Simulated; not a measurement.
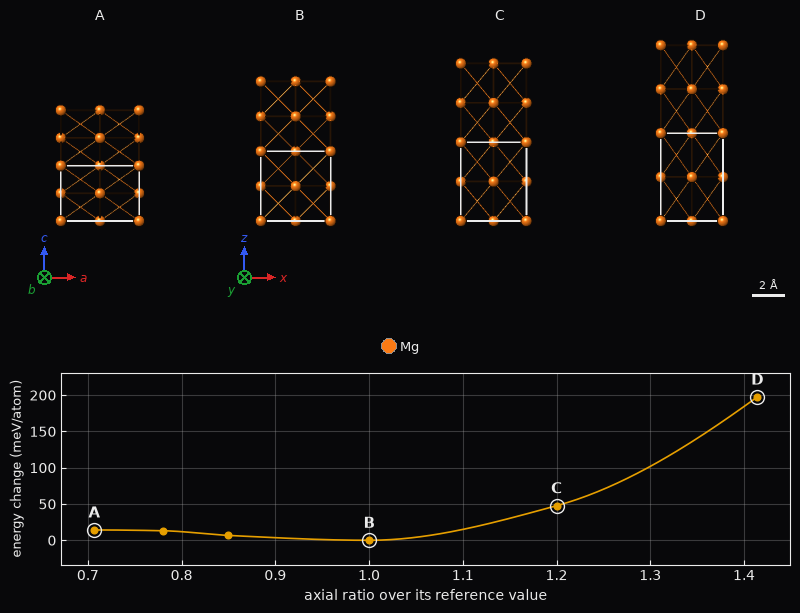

Solid Mg (Fm-3m): the ratio of the cell's length along z to its lengths across, counted as 1 for the reference, is changed at fixed volume (a tetragonal or Bain path), with the atoms kept at their fractional coordinates. x, y and z are the Cartesian axes of the input. The lettered frames are marked on the plot. Style: ball-and-stick. Shown: the conventional cell (4 times the calculation's cell), repeated 1 × 2 × 2 with one cell outlined, along the b axis. Lengths and directions refer to the drawn axes.

Level of theory: DFT PBEsol, scalar-relativistic, plane waves, PAW. Settings: plane-wave cutoff 420 eV; k-point mesh 20 × 20 × 20; occupations gaussian; smearing width 0.15 eV; no spin polarisation. Energies (free energies at the smearing named) are counted from the cell as listed in its source, which wasn't relaxed.

**What does the scan show?**

Of the computed points the lowest is at the relative ratio 1.00, 0.0 meV/atom. The distortion takes the space group from Fm-3m to I4/mmm, except for Im-3m at 0.707. At the relative ratio 1.414 the cell of the drawing goes a 4.489 → 3.999 Å, b 4.489 → 3.999 Å, c 4.489 → 5.655 Å.

Run times: 6 of the runs behind this (PBEsol single point) took 4.9 to 12 s of wall time each (median 12 s), on one thread (processor not recorded). The program was a development build.
